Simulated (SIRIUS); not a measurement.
**A series of single points on HgF$_{2}$**

System: HgF$_{2}$ (Fm-3m, 3 atoms in the cell).
Method: Kohn-Sham DFT of a periodic cell, PBEsol, dojo-sr-pbesol-0.4.1-standard, no spin polarisation (SIRIUS 7.10.0).

The 7 runs differ only in the geometry, by an even scaling of the cell at fixed fractional positions. The structure derives from an entry of the Crystallography Open Database.

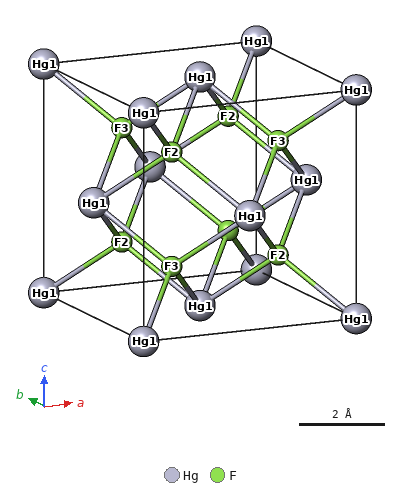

Figure 1. The structure of run 4 (ball-and-stick view of the cell 4 times as large as that of the calculation, set on its symmetry axes, seen at an oblique angle; atoms are numbered from 1 in the order of the input). An atom can appear more than once, as a periodic image.

### Input of run 4
```
{
  "control": {
    "processing_unit": "cpu",
    "verbosity": 2,
    "num_bands_to_print": 26,
    "print_forces": true,
    "print_stress": true
  },
  "parameters": {
    "electronic_structure_method": "pseudopotential",
    "xc_functionals": ["XC_GGA_X_PBE_SOL", "XC_GGA_C_PBE_SOL"],
    "gk_cutoff": 9.2,
    "pw_cutoff": 18.4,
    "ngridk": [8, 8, 8],
    "shiftk": [0, 0, 0],
    "smearing": "fermi_dirac",
    "smearing_width": 0.0018374661,
    "num_bands": 26,
    "num_mag_dims": 0,
    "num_dft_iter": 100,
    "energy_tol": 1e-08,
    "density_tol": 1e-06
  },
  "iterative_solver": {
    "type": "davidson",
    "min_tolerance": 1e-09,
    "tolerance_scale": [0.1, 0.25]
  },
  "mixer": {
    "type": "anderson",
    "beta": 0.7,
    "max_history": 8
  },
  "settings": {
    "tol_ne": 1e-10,
    "pseudo_grid_cutoff": 6.5
  },
  "unit_cell": {
    "lattice_vectors": [
      [0.0, 5.234541365213, 5.234541365213],
      [5.234541365213, 0.0, 5.234541365213],
      [5.234541365213, 5.234541365213, 0.0]
    ],
    "atom_coordinate_units": "lattice",
    "atom_types": ["Hg", "F"],
    "atom_files": {
      "F": "F.json",
      "Hg": "Hg.json"
    },
    "atoms": {
      "Hg": [
        [0.0, 0.0, 0.0]
      ],
      "F": [
        [0.75, 0.75, 0.75],
        [0.25, 0.25, 0.25]
      ]
    }
  }
}
```

Command:
```bash
upf_to_json F.upf
upf_to_json Hg.upf
OMP_NUM_THREADS=1 sirius.scf --input=sirius.json --output=out.json --task=0
```

Lattice vectors (Å) and fractional positions of run 4:
```
   0.000000    2.770000    2.770000
   2.770000    0.000000    2.770000
   2.770000    2.770000    0.000000
Hg  0.000000  0.000000  0.000000
F   0.750000  0.750000  0.750000
F   0.250000  0.250000  0.250000
```

Run 6 has the same physical settings and fractional positions; its lattice vectors (Å) are:
```
   0.000000    2.806452    2.806452
   2.806452    0.000000    2.806452
   2.806452    2.806452    0.000000
```

### Results, with one run withheld

```csv
run,volume per atom (Å³),"free energy per atom, from the lowest run given (meV)",pressure (GPa),gap on the mesh (eV)
1,13.319,15.92,6.82,0.79
2,13.603,6.28,4.12,0.79
3,13.886,1.14,1.72,0.79
4,14.169,0.00,−0.40,0.80
5,14.453,2.39,−2.28,0.80
6,14.736,?,?,?
7,15.019,16.20,−5.41,0.80
```

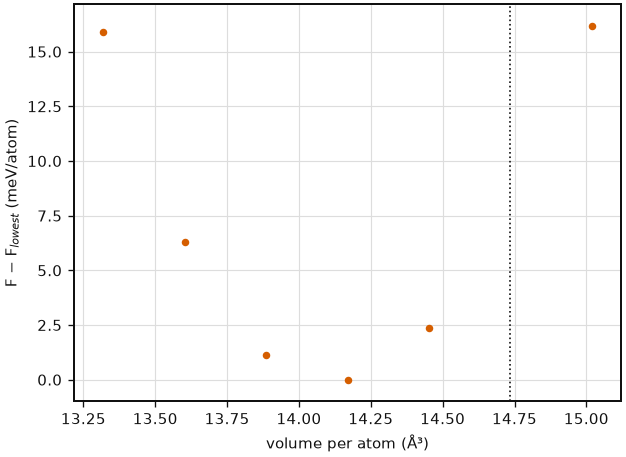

Figure 2. Free energy per atom of the runs given; the dotted line marks run 6.

Estimate the energy of run 6 from the others.

A cubic polynomial in V^(−2/3) (the Birch–Murnaghan form), fitted to the 6 runs given, misses them by at most 0.01 meV per atom. With x = V^(−2/3) − 0.17169 Å⁻², it reads F = 0.0082894 + 324.8 x + 3.4547e+05 x² + 9.6211e+05 x³ (meV per atom). At run 6 it gives 7.91 meV per atom, and the run itself gives 7.91. The slope of the fit gives a pressure −dF/dV of −3.94 GPa there, and the run prints −3.94 GPa. The fit has its minimum at 14.115 Å³ per atom, where V d²F/dV² gives 102 GPa: the bulk modulus at this level, since symmetry fixes the shape and the positions.

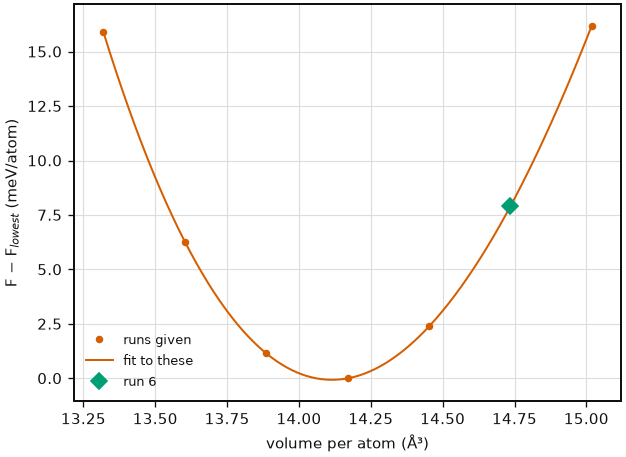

Figure 3. The fit and the withheld run.

### Some lines of the output (run 6)
```
[...]
[find] Free energy (E-TS)             :    -215.65354309 (Ha),    -431.30708617 (Ry)
[find] band gap (eV)                  :       0.79610898
[find] Efermi                         :       0.24426635
[find] Total energy                   :    -215.65354270 (Ha),    -431.30708539 (Ry)
[find] Free energy (E-TS)             :    -215.65354309 (Ha),    -431.30708619 (Ry)
[find] band gap (eV)                  :       0.79608011
[find] Efermi                         :       0.24427144
[find] Total energy                   :    -215.65354270 (Ha),    -431.30708540 (Ry)
[find] band gap (eV)                  :       0.79608410
[find] Efermi                         :       0.24427134
[find] band gap (eV)                  :       0.79608503
[find] Efermi                         :       0.24427128
[find] band gap (eV)                  :       0.79608441
[find] Efermi                         :       0.24427126
```

Notes: Spin–orbit coupling is left out, which matters for Hg.

Time and hardware: 7 timed runs behind this (PBEsol single point; inputs of 3 atoms) took 61 to 67 s of wall time each (median 64 s), on one thread of Arm Neoverse V2. The hosts were shared with other jobs, which can slow a run.
